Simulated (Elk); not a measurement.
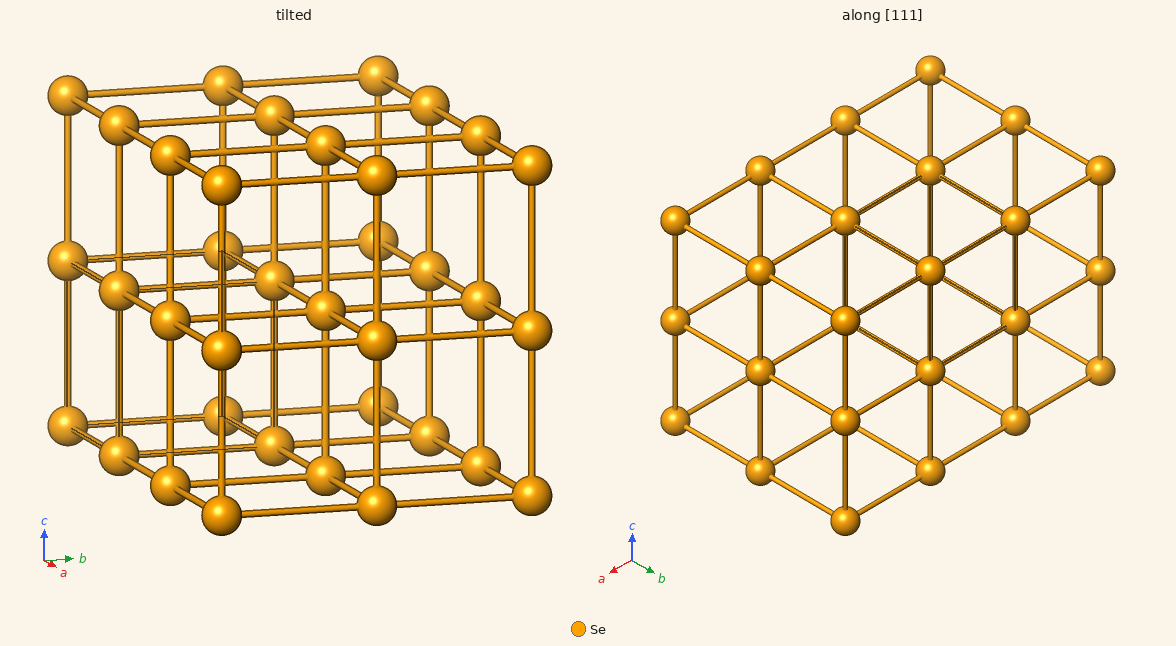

The image is a ball-and-stick drawing of a crystal, viewed slightly off an axis and along [111]. The drawing covers 3×2×2 cells, and the solid lines enclose one unit cell.

- The element is selenium.
- Strictly the space group is P4/mmm (No. 123, within 0.01 Å). It is a distorted form of a primitive cubic structure, space group Pm-3m (No. 221) within 0.25 Å: simple cubic (α-Po type).
- The cell holds one atom.
- Around each Se lie six Se in an octahedral arrangement.
- The bonds build a three-dimensional framework.

Starting structure: a structure listed in the Materials Project. The cell was then strained or its atoms displaced on purpose. A calculation with Elk used it as input.

Cost: the Elk run behind this took 27 s of wall time on one thread of Arm Neoverse N1. Launch command: `OMP_NUM_THREADS=1 elk`. The host was shared with other jobs, which can slow a run.
